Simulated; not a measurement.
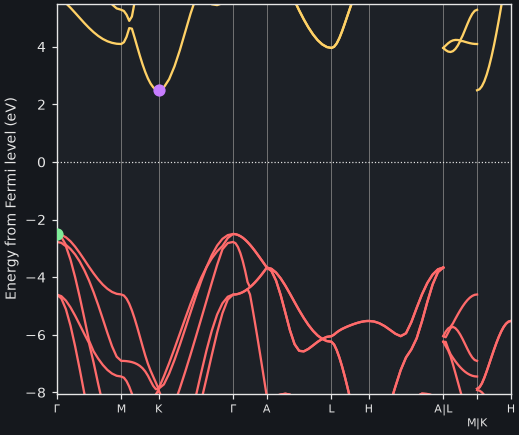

Write a caption that states what the plot shows.

Band structure of wurtzite BN, space group P6_3mc (No. 186), 4 atoms in the cell (a = 2.554 Å, c = 4.227 Å (hexagonal axes)). Level of theory: LDA, built-in PAW, no spin polarisation, no spin-orbit coupling, 12×12×6 k mesh, 420 eV cutoff, Fermi-Dirac smearing of 0.05 eV. Energies are counted from the Fermi level.

An insulator. The gap along this path is 4.99 eV and indirect, from the valence-band top at Γ to the conduction-band bottom at K; the smallest direct gap is 8.11 eV, between Γ and M. Two bands meet at the valence-band top at Γ: it is doubly degenerate (spin aside). The direct gaps are 10.01 eV at L, 8.70 eV at M and 10.36 eV at K.

The PAW data sets were made with another functional. LDA, GGA and most meta-GGA functionals understate gaps. The cell is at −14 GPa in this functional. The usual form of BN is layered hexagonal.

Run time: a run of the LDA band structure behind this (4 atoms in its input) took 3.2 s (wall time) on one thread of Intel Xeon at 2.3 GHz, with a peak memory of 0.33 GiB. The host was shared with other jobs. The program was a development build.
